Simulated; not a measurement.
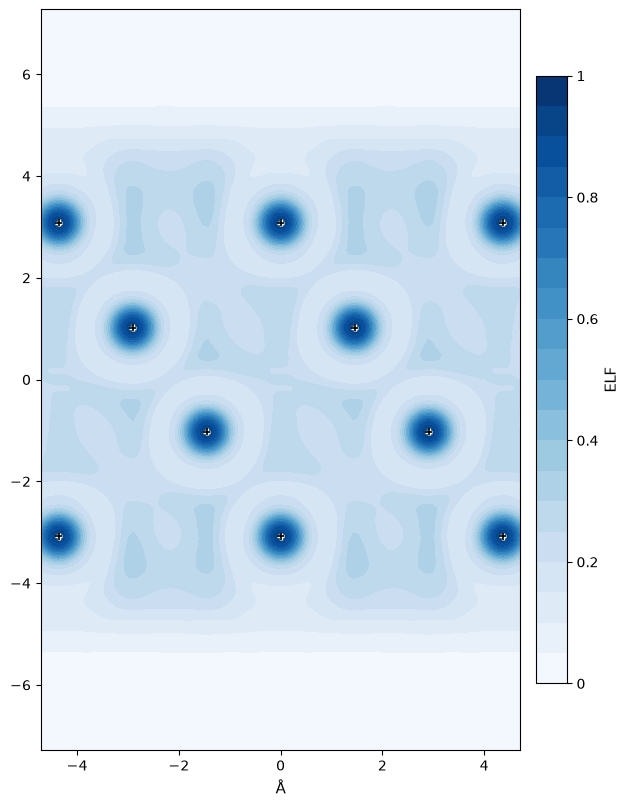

The ELF on a plane through atoms (crosses mark nuclei in the plane).

The calculation used DFT PBE+D3(BJ), scalar-relativistic, plane waves, PAW.

Candidates:
A. MoSe$_{2}$ (slab), a = 3.28 Å, b = 3.28 Å, c = 46.00 Å, α = 90.00°, β = 90.00°, γ = 120.00°. Computed without spin polarisation.
B. Cu (slab), a = 5.04 Å, b = 5.04 Å, c = 23.17 Å, α = 90.00°, β = 90.00°, γ = 120.00°. Computed without spin polarisation.
C. AlCu$_{16}$Cl$_{2}$ (slab), a = 5.04 Å, b = 5.04 Å, c = 26.22 Å, α = 90.00°, β = 90.00°, γ = 120.00°. Computed without spin polarisation.

Which candidate gave the map?

Answer. Candidate B: Cu on the (110) plane of the calculation cell, a cut from vacuum to vacuum, which holds Cu. Cu–Cu (2.52 Å): the ELF is about 0.20 at the midpoint: no localised pair shows between them.

Run times: 3 timed runs behind this (PBE+D3(BJ) relaxation; inputs of 6 to 19 atoms) took 54 s to 24 min of wall time each, on 4 threads of Intel Xeon Platinum 8488C (Sapphire Rapids). The hosts were shared with other jobs. The program was a development build.
